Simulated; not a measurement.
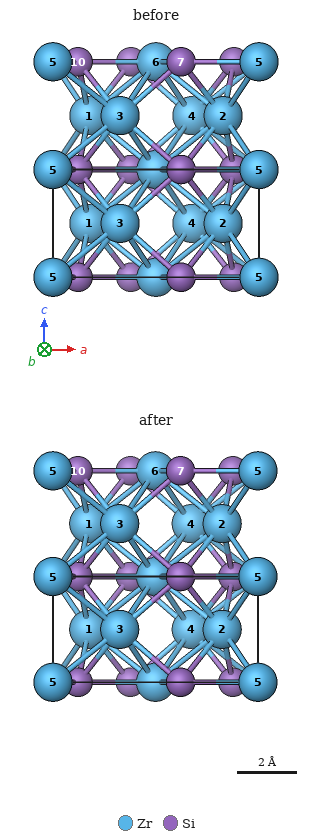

The structure of crystalline Zr3Si2 (set up in P4/mbm) before (top) and after (bottom) a relaxation, at one scale.

A ball-and-stick model of the cell of the calculation, repeated 1 × 1 × 2 with one cell outlined, seen along the b axis.

Level of theory: DFT PBEsol, scalar-relativistic, plane waves, PAW. (plane-wave cutoff 420 eV; k-point mesh 6 × 6 × 10; occupations gaussian; smearing width 0.1 eV; no spin polarisation; cell and atoms relaxed; force threshold 0.005 eV/Å; at most 80 steps)

Describe what moved and what it gained.

Answer. The largest moves relative to the cell, 0.005 Å, are those of Si atoms. By element the largest moves are Si 0.005 Å, Zr 0.004 Å. The drawn cell changes as follows: a = b 7.103 → 7.066 Å (−0.5 %), c 3.714 → 3.644 Å (−1.9 %); the volume changes by −2.9 %. Among the contacts that change: Si–Zr 2.766 → 2.728 Å, Zr–Zr 3.215 → 3.183 Å, Si–Zr 2.829 → 2.803 Å, Zr–Zr 3.497 → 3.487 Å. The space group stays P4/mbm (No. 127). Over 3 accepted moves (5 points after the start) the energy falls by 7.2 meV per atom. The largest force component goes from 0.072 to 0.0045 eV/Å. Pressure: −3.77 GPa at the start and 0.01 GPa at the end. The line search rejected the trial step at point 1 of the run, counted from 0. The SCF was repeated once at an unchanged geometry on a basis and grid sized afresh for the cell, which shifted the energy by 0.1 meV per atom at most.

A run of the PBEsol cell relaxation behind this (10 atoms in its input) took 4.4 min on 2 threads of AMD EPYC (Zen 3), with a peak memory of 0.81 GiB. The command was `dft run input.yaml --threads 2 --pin off --max-ram 5120MiB --backend cpu --events-out ev --progress --plain --runs-dir out`. The host was shared, so the time is rough. The program was a development build.
